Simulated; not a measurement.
**Ga$_{18}$SeN$_{17}$ (charge +1): geometry relaxation (part 3 of 3)**

Ga$_{18}$SeN$_{17}$ (defect cell, 36 atoms in the cell, total charge +1); DFT PBEsol, scalar-relativistic, plane waves, PAW, no spin polarisation; cutoff 420 eV, 2×2×2 k-mesh, Gaussian smearing of 0.02 eV. The structure derives from a Materials Project entry. It belongs to a series of runs on one base structure; here: Se_N, charge +1, atoms relaxed at the host's cell.

Trajectory as extended XYZ, continued
```
36
Lattice="-4.7742 2.7564 -5.1852 4.7742 2.7564 -5.1852 0.0000 -5.5128 -5.1852" Properties=species:S:1:pos:R:3:forces:R:3 step=3 energy=-79266.20230
Ga    0.0000   -1.8376   -3.0249    0.0000   0.0000  -0.0430
Ga   -1.5812    0.9015   -2.5777    0.0011  -0.0007  -0.0092
Ga   -1.6115    0.9186   -7.7629   -0.0012  -0.0006  -0.0092
Ga    1.6115    0.9186   -7.7629    0.0012  -0.0006  -0.0092
Ga    1.5812    0.9015   -2.5777   -0.0011  -0.0007  -0.0092
Ga   -3.1927   -1.8201   -7.7629   -0.0001   0.0013  -0.0092
Ga    0.0000   -1.8376   -7.7683    0.0000   0.0000  -0.0168
Ga    0.0000    3.6752   -7.7809    0.0000   0.0000   0.0039
Ga    3.1927   -1.8201   -7.7629    0.0001   0.0013  -0.0092
Ga    2.9291    1.9841   -5.0497   -0.0015   0.0008   0.0131
Ga    1.5885   -0.9205  -10.3616    0.0110   0.0063  -0.0194
Ga   -2.9291    1.9841   -5.0497    0.0015   0.0008   0.0131
Ga    0.0000    1.8409   -5.1764    0.0000  -0.0127  -0.0194
Ga    0.0000   -3.7114   -5.2411    0.0000  -0.0083  -0.0047
Ga    0.0000    1.5446  -10.2349    0.0000  -0.0017   0.0131
Ga   -1.6228   -0.9007   -5.2411   -0.0072   0.0042  -0.0047
Ga   -1.5885   -0.9205  -10.3616   -0.0110   0.0063  -0.0194
Ga    1.6228   -0.9007   -5.2411    0.0072   0.0042  -0.0047
Se    0.0000    3.6752  -11.0780    0.0000   0.0000   0.0082
N     3.1553   -1.8126  -11.0163   -0.0211   0.0073   0.0115
N    -1.5560    0.9302   -5.8311    0.0169   0.0147   0.0115
N     1.5560    0.9302   -5.8311   -0.0169   0.0147   0.0115
N    -3.1553   -1.8126  -11.0163    0.0211   0.0073   0.0115
N     1.5992    0.8825  -11.0163   -0.0043  -0.0219   0.0115
N     0.0000   -1.8376   -5.8079    0.0000   0.0000   0.0105
N     0.0000   -1.8376  -11.0055    0.0000   0.0000   0.0071
N    -1.5992    0.8825  -11.0163    0.0043  -0.0219   0.0115
N     3.1400    1.8623   -8.4936    0.0021  -0.0012   0.0086
N     1.6148   -0.9053  -13.5389   -0.0010  -0.0006  -0.0044
N    -3.1400    1.8623   -8.4936   -0.0021  -0.0012   0.0086
N     0.0000    1.8106   -8.3537    0.0000   0.0011  -0.0044
N     0.0000   -3.6794   -8.4043    0.0000   0.0057   0.0121
N     0.0000    1.7881  -13.6788    0.0000   0.0024   0.0086
N    -1.5951   -0.9167   -8.4043    0.0050  -0.0029   0.0121
N    -1.6148   -0.9053  -13.5389    0.0010  -0.0006  -0.0044
N     1.5951   -0.9167   -8.4043   -0.0050  -0.0029   0.0121
36
Lattice="-4.7742 2.7564 -5.1852 4.7742 2.7564 -5.1852 0.0000 -5.5128 -5.1852" Properties=species:S:1:pos:R:3:forces:R:3 step=4 energy=-79266.20262
Ga    0.0000   -1.8376   -3.0318    0.0000   0.0000  -0.0039
Ga   -1.5814    0.9013   -2.5779    0.0009  -0.0009   0.0012
Ga   -1.6115    0.9189   -7.7631   -0.0012  -0.0003   0.0012
Ga    1.6115    0.9189   -7.7631    0.0012  -0.0003   0.0012
Ga    1.5814    0.9013   -2.5779   -0.0009  -0.0009   0.0012
Ga   -3.1929   -1.8202   -7.7631   -0.0004   0.0012   0.0012
Ga    0.0000   -1.8376   -7.7681    0.0000   0.0000   0.0026
Ga    0.0000    3.6752   -7.7794    0.0000   0.0000  -0.0005
Ga    3.1929   -1.8202   -7.7631    0.0004   0.0012   0.0012
Ga    2.9300    1.9836   -5.0488    0.0023  -0.0013  -0.0031
Ga    1.5886   -0.9204  -10.3616    0.0001   0.0001   0.0009
Ga   -2.9300    1.9836   -5.0488   -0.0023  -0.0013  -0.0031
Ga    0.0000    1.8408   -5.1764    0.0000  -0.0001   0.0009
Ga    0.0000   -3.7133   -5.2421    0.0000   0.0038  -0.0009
Ga    0.0000    1.5457  -10.2340    0.0000   0.0026  -0.0031
Ga   -1.6244   -0.8997   -5.2421    0.0033  -0.0019  -0.0009
Ga   -1.5886   -0.9204  -10.3616   -0.0001   0.0001   0.0009
Ga    1.6244   -0.8997   -5.2421   -0.0033  -0.0019  -0.0009
Se    0.0000    3.6752  -11.0817    0.0000   0.0000   0.0035
N     3.1538   -1.8130  -11.0157    0.0016   0.0029  -0.0016
N    -1.5556    0.9316   -5.8305    0.0017  -0.0029  -0.0016
N     1.5556    0.9316   -5.8305   -0.0017  -0.0029  -0.0016
N    -3.1538   -1.8130  -11.0157   -0.0016   0.0029  -0.0016
N     1.5982    0.8814  -11.0157    0.0033   0.0000  -0.0016
N     0.0000   -1.8376   -5.8058    0.0000   0.0000  -0.0021
N     0.0000   -1.8376  -11.0042    0.0000   0.0000   0.0006
N    -1.5982    0.8814  -11.0157   -0.0033   0.0000  -0.0016
N     3.1395    1.8626   -8.4940   -0.0015   0.0009  -0.0007
N     1.6143   -0.9055  -13.5388    0.0003   0.0002   0.0046
N    -3.1395    1.8626   -8.4940    0.0015   0.0009  -0.0007
N     0.0000    1.8111   -8.3536    0.0000  -0.0003   0.0046
N     0.0000   -3.6792   -8.4030    0.0000  -0.0008   0.0002
N     0.0000    1.7876  -13.6792    0.0000  -0.0018  -0.0007
N    -1.5948   -0.9168   -8.4030   -0.0007   0.0004   0.0002
N    -1.6143   -0.9055  -13.5388   -0.0003   0.0002   0.0046
N     1.5948   -0.9168   -8.4030    0.0007   0.0004   0.0002
```

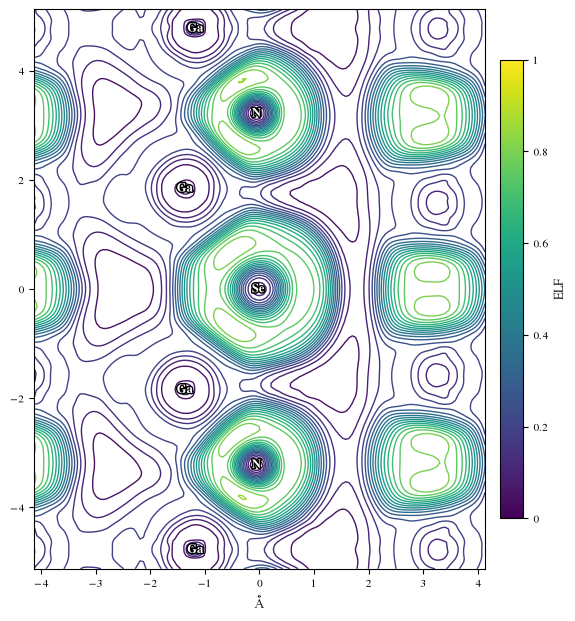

ELF on the (011) plane of the calculation cell. The section cuts through Ga, Se and N sites. Ga–N (1.90 Å): the ELF is about 0.50 at the midpoint. Ga–Se (2.29 Å): the ELF is about 0.65 at the midpoint. Ga–N (1.92 Å): the ELF is about 0.45 at the midpoint. The plotted fields are those of the smooth pseudo-waves, so they aren't physical inside the PAW spheres.

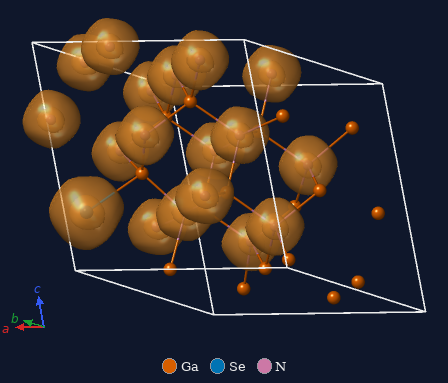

Isosurface of the electron localisation function at 0.65 (orange), seen at an oblique angle. Only the valence region is drawn (cores and ρ < 0.01 e/Å³ removed). Sticks mark near contacts. The outline is the calculation cell. Profiles from the grid: Ga–N (1.90 Å): the ELF is about 0.50 at the midpoint. Ga–Se (2.29 Å): the ELF is about 0.65 at the midpoint.

This output came from the following input.

Input
```yaml
crystal:
  lattice:
    - [-4.7742026421, 2.7563871805, -5.1851995161]
    - [4.7742026421, 2.7563871806, -5.1851995161]
    - [0.0, -5.5127743612, -5.1851995161]
  atoms:
    - { symbol: Ga, position: [0.0826128587, 0.0826128587, 0.415946192] }
    - { symbol: Ga, position: [0.3860183449, 0.0550610068, 0.0562749171] }
    - { symbol: Ga, position: [0.7229415838, 0.3860183449, 0.3883943402] }
    - { symbol: Ga, position: [0.3860183449, 0.7229415838, 0.3883943402] }
    - { symbol: Ga, position: [0.0550610068, 0.3860183449, 0.0562749171] }
    - { symbol: Ga, position: [0.7229415838, 0.0550610068, 0.7193516782] }
    - { symbol: Ga, position: [0.3884789604, 0.3884789604, 0.7218122937] }
    - { symbol: Ga, position: [0.7226259098, 0.7226259098, 0.0559592431] }
    - { symbol: Ga, position: [0.0550610068, 0.7229415838, 0.7193516782] }
    - { symbol: Ga, position: [0.1408772891, 0.7496047992, 0.0829381325] }
    - { symbol: Ga, position: [0.4443923686, 0.7758210196, 0.7777257019] }
    - { symbol: Ga, position: [0.7496047992, 0.1408772891, 0.0829381325] }
    - { symbol: Ga, position: [0.4443923686, 0.4443923686, 0.1091543529] }
    - { symbol: Ga, position: [0.1127846647, 0.1127846647, 0.7851357461] }
    - { symbol: Ga, position: [0.7496047992, 0.7496047992, 0.4742106225] }
    - { symbol: Ga, position: [0.4518024128, 0.1127846647, 0.4461179981] }
    - { symbol: Ga, position: [0.7758210196, 0.4443923686, 0.7777257019] }
    - { symbol: Ga, position: [0.1127846647, 0.4518024128, 0.4461179981] }
    - { symbol: Se, position: [0.9331309362, 0.9331309362, 0.2664642695] }
    - { symbol: "N", position: [0.2685139389, 0.929883414, 0.926722963] }
    - { symbol: "N", position: [0.5933896296, 0.2685139389, 0.2632167473] }
    - { symbol: "N", position: [0.2685139389, 0.5933896296, 0.2632167473] }
    - { symbol: "N", position: [0.929883414, 0.2685139389, 0.926722963] }
    - { symbol: "N", position: [0.5933896296, 0.929883414, 0.6018472722] }
    - { symbol: "N", position: [0.2623722896, 0.2623722896, 0.595705623] }
    - { symbol: "N", position: [0.5970276303, 0.5970276303, 0.9303609637] }
    - { symbol: "N", position: [0.929883414, 0.5933896296, 0.6018472722] }
    - { symbol: "N", position: [0.3296235311, 0.9872975761, 0.3206309094] }
    - { symbol: "N", position: [0.6467343599, 0.9848895149, 0.9800676932] }
    - { symbol: "N", position: [0.9872975761, 0.3296235311, 0.3206309094] }
    - { symbol: "N", position: [0.6467343599, 0.6467343599, 0.3182228482] }
    - { symbol: "N", position: [0.3177187606, 0.3177187606, 0.9853900866] }
    - { symbol: "N", position: [0.9872975761, 0.9872975761, 0.6629568644] }
    - { symbol: "N", position: [0.6520567532, 0.3177187606, 0.651052094] }
    - { symbol: "N", position: [0.9848895149, 0.6467343599, 0.9800676932] }
    - { symbol: "N", position: [0.3177187606, 0.6520567532, 0.651052094] }
  host:
    lattice:
      - [3.1828017614, 0.0, 0.0]
      - [-1.5914008807, 2.7563871806, 0.0]
      - [0.0, 0.0, 5.1851995161]
    atoms:
      - { symbol: Ga, position: [0.6666666667, 0.3333333333, 0.4991747631] }
      - { symbol: Ga, position: [0.3333333333, 0.6666666667, 0.9991747631] }
      - { symbol: "N", position: [0.6666666667, 0.3333333333, 0.8758252369] }
      - { symbol: "N", position: [0.3333333333, 0.6666666667, 0.3758252369] }
total_charge: 1
basis:
  ecutwfc: 420
  xc_grid: 2
kpoints:
  mp_grid: { grid: [2, 2, 2], shift: [0.5, 0.5, 0.5] }
hamiltonian:
  xc: pbesol
scf:
  occupations: { method: gaussian, width: 0.02 }
output:
  forces: true
  stress: false
  eigenvalues: true
  charged_corrections:
    defect_position: [0.93028048, 0.93028048, 0.26361381]
    epsilon: [[10.0979, 0.0, 0.0], [0.0, 10.0979, 0.0], [0.0, 0.0, 11.201]]
  write_density: true
  write_potential: true
  elf: true
  volumetric_format: npy
relax:
  adjacent_minimum: "off"
  f_tol: 0.03
  max_steps: 40
```

Run as:
```bash
dft run input.yaml --threads 8 --pin off --max-ram 16384MiB --backend cpu --events-out ev --progress --plain --runs-dir out
```

Summary

| quantity | value |
| --- | --- |
| outcome | converged |
| electrons treated | 334 |
| free energy | −79266.2026 eV |
| Fermi energy | 11.645 eV |
| gap on the k-point mesh | 3.19 eV |
| final volume | 409.41 Å³ |
| largest force (length of the vector) at the end | 0.005 eV/Å |
| hardware | 8 threads of AMD EPYC (Zen 4), 24 GiB of memory available, shared host |
| wall time | 14 s (CPU time 99 s) |
| peak memory | 1.3 GiB |

Notes

The cell is charged and computed with a neutralising background, so its energy and pressure depend on the cell and aren't those of a real crystal.
